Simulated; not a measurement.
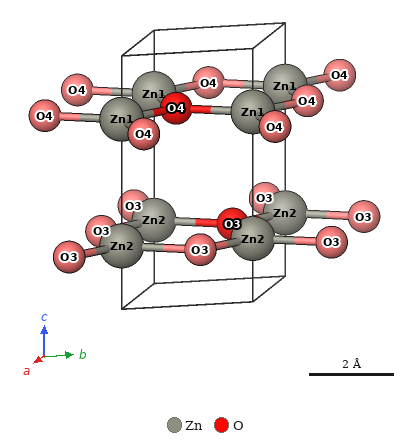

**Figure 1.** The input geometry of run A (ball-and-stick view of the cell of the calculation, seen slightly off an axis; neighbours outside the cell are drawn fainter; atoms are numbered from 1 in the order of the input).

## What a change does: single-point calculation on ZnO

System: ZnO (Amm2, 4 atoms in the cell).
Method of run A: DFT PBE+D3(BJ), scalar-relativistic, plane waves, PAW, no spin polarisation.

The structure derives from a Materials Project entry. Text and figures count atoms from 1; the logs count them from 0 in places.

**Input, run A**
```yaml
crystal:
  lattice:
    - [3.2662751495, 0.0, 0.0]
    - [-1.6331375747, 2.8286772553, 0.0]
    - [0.0, 0.0, 6.1688483439]
  atoms:
    - { symbol: Zn, position: [0.0, 0.0, 0.75] }
    - { symbol: Zn, position: [0.0, 0.0, 0.25] }
    - { symbol: O, position: [0.3421713865, 0.684342773, 0.25] }
    - { symbol: O, position: [0.6666666667, 0.3333333333, 0.75] }
basis:
  ecutwfc: 420
kpoints:
  mp_grid: { grid: [12, 12, 6] }
hamiltonian:
  xc: pbe
  dispersion: d3bj
scf:
  occupations: { method: gaussian, width: 0.05 }
output:
  forces: true
  stress: true
  eigenvalues: true
```

Launched with:
```bash
dft run input.yaml --threads 1 --pin off --max-ram 2560MiB --backend cpu --events-out ev --progress --plain --runs-dir out
```

Hardware: 1 thread of AMD EPYC (Zen 5), 32 GiB of memory available, shared host.

**Output, shortened to warnings, some set-up lines, iterations and results (run A)**
```
Basis set: ecut = 420 eV, 1125 PW (Γ), exchange–correlation on 48×48×90 points (8 copies of the dense FFT grid, shifted against one another)
Symmetry: 4 space group operations
k-points: 172 of 864 (time reversal used)
Initial density: superposition of atomic densities (neutral atoms: chi_scale 0, normalization atom), corrected by the library's trained network
[...]
SCF iter   1: F=—  HF=-7773.492311 eV  |F-HF|=—  |Δ(HF+E_count)|=         —  Δρ=4.00e-3  dr2=6.65e-3  ethr=1.77e-3  ⟨swp⟩=5.8  Hψ=16373  notcnv=0
SCF iter   2: F=—  HF=-7773.492462 eV  |F-HF|=—  |Δ(HF+E_count)|=   1.51e-4  Δρ=1.34e-3  dr2=3.73e-4  ethr=1.85e-5  ⟨swp⟩=2.0  Hψ=8719  notcnv=0
SCF iter   3: F=—  HF=-7773.492278 eV  |F-HF|=—  |Δ(HF+E_count)|=   1.84e-4  Δρ=9.24e-4  dr2=3.16e-4  ethr=1.04e-6  ⟨swp⟩=2.0  Hψ=6536  notcnv=0
SCF iter   4: F=—  HF=-7773.492249 eV  |F-HF|=—  |Δ(HF+E_count)|=   2.96e-5  Δρ=3.48e-4  dr2=7.65e-5  ethr=8.78e-7  ⟨swp⟩=3.0  Hψ=7225  notcnv=0
SCF iter   5: F=—  HF=-7773.492324 eV  |F-HF|=—  |Δ(HF+E_count)|=   7.52e-5  Δρ=1.19e-4  dr2=9.20e-6  ethr=2.12e-7  ⟨swp⟩=2.6  Hψ=6887  notcnv=0
SCF iter   6: F=—  HF=-7773.492329 eV  |F-HF|=—  |Δ(HF+E_count)|=   5.01e-6  Δρ=5.12e-5  dr2=1.67e-6  ethr=2.55e-8  ⟨swp⟩=2.5  Hψ=6980  notcnv=0
SCF iter   7: F=—  HF=-7773.492329 eV  |F-HF|=—  |Δ(HF+E_count)|=   8.52e-8  Δρ=1.45e-5  dr2=1.05e-7  ethr=4.65e-9  ⟨swp⟩=2.2  Hψ=6155  notcnv=0
SCF iter   8: F=-7773.492329 eV  HF=-7773.492329 eV  |F-HF|=5.40e-8  |Δ(HF+E_count)|=   1.11e-7  Δρ=9.08e-6  dr2=2.69e-8  ethr=2.78e-10  ⟨swp⟩=4.9  Hψ=15130  notcnv=0
SCF 1 converged in 8 iterations: F = -7773.492329 eV  dr2 = 2.69e-8
SCF converged after 8 iterations
Free energy (F): -7773.492329 eV
Harris-Foulkes:  -7773.492329 eV  (|F-HF|=5.40e-8)
Internal energy: -7773.492329 eV  (E = F + TS)
E sigma→0 (E₀):  -7773.492329 eV
Fermi energy:    5.462990 eV
--- Per-component energies (eV) ---
  E_band       = -16.477547
  E_kinetic    = 609.273244
  E_local      = -4462.845871  (includes V_loc(G=0)·N_el)
  E_nonlocal   = 1330.822838
  E_hartree    = 1833.243452
  E_xc         = -419.373799
  E_vxc        = -288.853944  (∫ρ·V_xc dr)
  E_paw        = -3975.827462  (= ΣΔE_a)
  E_vpaw       = -871.363907  (= ΣTr[D̂ρ^β])
  E_aug_tail   = 0.004258  (compensation charges beyond the density's cutoff)
  E_ewald      = -2688.039963
  E_disp       = -0.749027  (pairwise vdW)
  E_smearing   = -0.000000  (= −TS)
  E_closure    = -0.000000  (closes the sum)
  Σ components = -7773.492329   (vs F -7773.492329, Δ=0.00e0)
--- Forces (eV/Å), atoms counted from 1 ---
  atom   1  Zn    -0.00000000    -0.00472768    -0.00000000
  atom   2  Zn     0.00000000     0.54634351    -0.00000000
  atom   3  O     -0.00000000    -0.55110833     0.00000000
  atom   4  O      0.00000000     0.00949336    -0.00000000
  max |Σ_I F_I| component: 8.58e-7 eV/Å
--- Stress (GPa, compression-positive) ---
        1.851535      -0.000000       0.000000
       -0.000000      -1.438981       0.000000
        0.000000       0.000000      -0.017868
  P = ⅓ Tr σ = 0.1316 GPa (1.316 kbar)
```

For run B the input was changed thus:
```diff
-  mp_grid: { grid: [12, 12, 6] }
+  mp_grid: { grid: [12, 11, 7] }
+  max_iter: 50
```

How does run B compare with run A?

The free energy of run B is 0.01 meV per atom lower, which comes mainly from the change of mesh; a solver setting shouldn't move a converged energy. The number of SCF iterations is the same. The irreducible k-points go from 172 to 268. On the same kind of shared host run B took about 1.5 times as long.

**Output, shortened to warnings, some set-up lines, iterations and results (run B)**
```
Warning: crystal.symmetry: narrowed to the stabiliser of the k-point mesh — unitary ops 4 → 2; excluded 2 operations that carry a point of the 12×11×7 mesh (shift [0, 0, 0]) off the mesh (the run samples exactly the mesh kpoints.mp_grid names, as under crystal.symmetry.detect: false, and its converged state has the mesh's symmetry, not the crystal's; ε∞, the Born charges and the force constants …
Basis set: ecut = 420 eV, 1125 PW (Γ), exchange–correlation on 48×48×90 points (8 copies of the dense FFT grid, shifted against one another)
Symmetry: 2 space group operations
k-points: 268 of 924 (time reversal used)
Initial density: superposition of atomic densities (neutral atoms: chi_scale 0, normalization atom), corrected by the library's trained network
[...]
SCF iter   1: F=—  HF=-7773.492338 eV  |F-HF|=—  |Δ(HF+E_count)|=         —  Δρ=4.00e-3  dr2=6.65e-3  ethr=1.77e-3  ⟨swp⟩=5.9  Hψ=25655  notcnv=0
SCF iter   2: F=—  HF=-7773.492485 eV  |F-HF|=—  |Δ(HF+E_count)|=   1.48e-4  Δρ=1.34e-3  dr2=3.73e-4  ethr=1.85e-5  ⟨swp⟩=2.0  Hψ=13631  notcnv=0
SCF iter   3: F=—  HF=-7773.492301 eV  |F-HF|=—  |Δ(HF+E_count)|=   1.85e-4  Δρ=9.25e-4  dr2=3.16e-4  ethr=1.04e-6  ⟨swp⟩=2.0  Hψ=10184  notcnv=0
SCF iter   4: F=—  HF=-7773.492271 eV  |F-HF|=—  |Δ(HF+E_count)|=   3.00e-5  Δρ=3.50e-4  dr2=7.71e-5  ethr=8.79e-7  ⟨swp⟩=3.0  Hψ=11357  notcnv=0
SCF iter   5: F=—  HF=-7773.492347 eV  |F-HF|=—  |Δ(HF+E_count)|=   7.60e-5  Δρ=1.19e-4  dr2=9.22e-6  ethr=2.14e-7  ⟨swp⟩=2.7  Hψ=10802  notcnv=0
SCF iter   6: F=—  HF=-7773.492352 eV  |F-HF|=—  |Δ(HF+E_count)|=   5.02e-6  Δρ=5.15e-5  dr2=1.69e-6  ethr=2.56e-8  ⟨swp⟩=2.5  Hψ=10855  notcnv=0
SCF iter   7: F=—  HF=-7773.492352 eV  |F-HF|=—  |Δ(HF+E_count)|=   8.28e-8  Δρ=1.46e-5  dr2=1.06e-7  ethr=4.70e-9  ⟨swp⟩=2.2  Hψ=9759  notcnv=0
SCF iter   8: F=-7773.492352 eV  HF=-7773.492352 eV  |F-HF|=4.56e-8  |Δ(HF+E_count)|=   1.09e-7  Δρ=8.39e-6  dr2=2.32e-8  ethr=2.78e-10  ⟨swp⟩=4.8  Hψ=23260  notcnv=0
SCF 1 converged in 8 iterations: F = -7773.492352 eV  dr2 = 2.32e-8
SCF converged after 8 iterations
Free energy (F): -7773.492352 eV
Harris-Foulkes:  -7773.492352 eV  (|F-HF|=4.56e-8)
Internal energy: -7773.492352 eV  (E = F + TS)
E sigma→0 (E₀):  -7773.492352 eV
Fermi energy:    5.463354 eV
--- Per-component energies (eV) ---
  E_band       = -16.476138
  E_kinetic    = 609.272314
  E_local      = -4462.848943  (includes V_loc(G=0)·N_el)
  E_nonlocal   = 1330.825632
  E_hartree    = 1833.246107
  E_xc         = -419.373346
  E_vxc        = -288.853365  (∫ρ·V_xc dr)
  E_paw        = -3975.829385  (= ΣΔE_a)
  E_vpaw       = -871.367299  (= ΣTr[D̂ρ^β])
  E_aug_tail   = 0.004258  (compensation charges beyond the density's cutoff)
  E_ewald      = -2688.039963
  E_disp       = -0.749027  (pairwise vdW)
  E_smearing   = -0.000000  (= −TS)
  E_closure    = 0.000000  (closes the sum)
  Σ components = -7773.492352   (vs F -7773.492352, Δ=0.00e0)
--- Forces (eV/Å), atoms counted from 1 ---
  atom   1  Zn    -0.00003703    -0.00475709    -0.00000000
  atom   2  Zn     0.00004360     0.54634604     0.00000000
  atom   3  O     -0.00004252    -0.55109943     0.00000000
  atom   4  O      0.00003592     0.00951152    -0.00000000
  max |Σ_I F_I| component: 1.05e-6 eV/Å
--- Stress (GPa, compression-positive) ---
        1.851004      -0.000112       0.000000
       -0.000112      -1.438346      -0.000000
        0.000000      -0.000000      -0.018949
  P = ⅓ Tr σ = 0.1312 GPa (1.312 kbar)
```

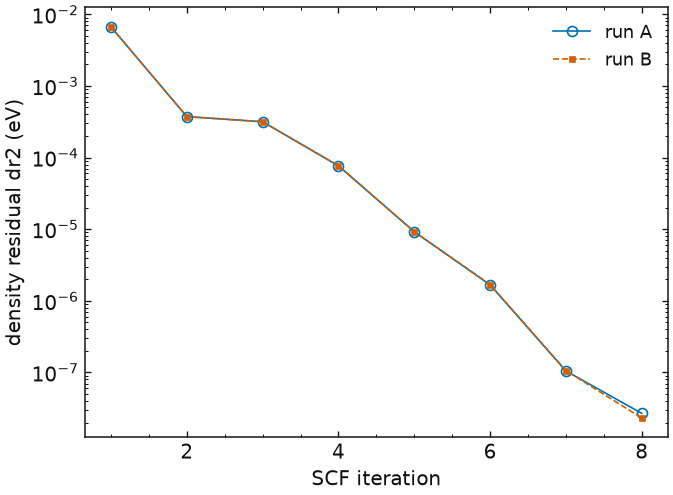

**Figure 2.** Convergence of the two runs: density residual dr2 against the SCF iteration. Run A takes 8 iterations in all, and run B takes 8.

**The two runs side by side**

```tsv
quantity	run A	run B
outcome	converged	converged
free energy per atom (eV)	−1943.3731	−1943.3731
gap on the mesh (eV)	0.64	0.64
pressure (GPa)	0.13	0.13
largest force (eV/Å)	0.551	0.551
SCF iterations	8	8
irreducible k-points	172	268
plane waves at Γ	1125	1125
wall time (shared host)	6.8 s	10 s
```

For run B: The input was spoiled on purpose: a mesh that breaks the symmetry (`kpoints.mp_grid.grid`). It hardly changed the energy here: the run converged to that of the sound run within 1 meV per atom. Warnings: the k-point mesh lowers the symmetry that the run can use.
